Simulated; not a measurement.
```yaml
crystal:
  lattice:
    - [2.43859, 0.00000, 0.00000]
    - [-1.21930, 2.11188, 0.00000]
    - [0.00000, 0.00000, 3.96680]
  atoms:
    - { symbol: Co, position: [0.66667, 0.33333, 0.75000] }
    - { symbol: Co, position: [0.33333, 0.66667, 0.25000] }
```

Space group P6₃/mmc; a cell that goes back to a database of computed crystals (as listed there, or changed since), not necessarily the ambient phase; computed pressure about 15 GPa in this cell; spin-polarised.

Level of theory: Kohn-Sham DFT of a periodic cell, PBE, JTH PAW.

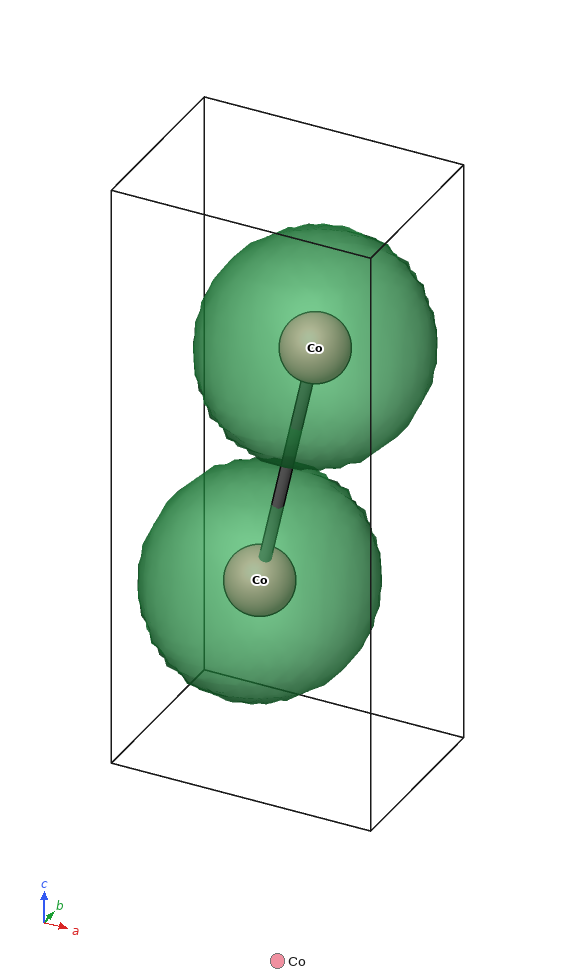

Co. Isosurfaces of the spin density at +0.1 (green) and −0.1 e/Å³ (red), seen slightly off an axis. Sticks mark near contacts.

In a PAW calculation such maps are meaningful between the atoms, not at the nuclei.

Where is the spin, and how is it ordered?

Answer. The largest spin moments sit on Co: +1.6 μB (×2) in one cell of 2 atoms: parallel moments (a ferromagnetic arrangement) in this solution. The cell of the calculation (2 atoms) carries 3.1 μB of net spin moment. Only one sign reaches the isovalue.

Timing: the PBE single point behind this (2 atoms in its input) needed 11 s (wall time) on 2 threads of Arm Neoverse V2, with a peak memory of 0.55 GiB. Command: `dft run input.yaml --threads 2 --pin off --max-ram 5632MiB --backend cpu --events-out ev --progress --plain --runs-dir out`. The host was shared, so the time is rough. The program was a development build.
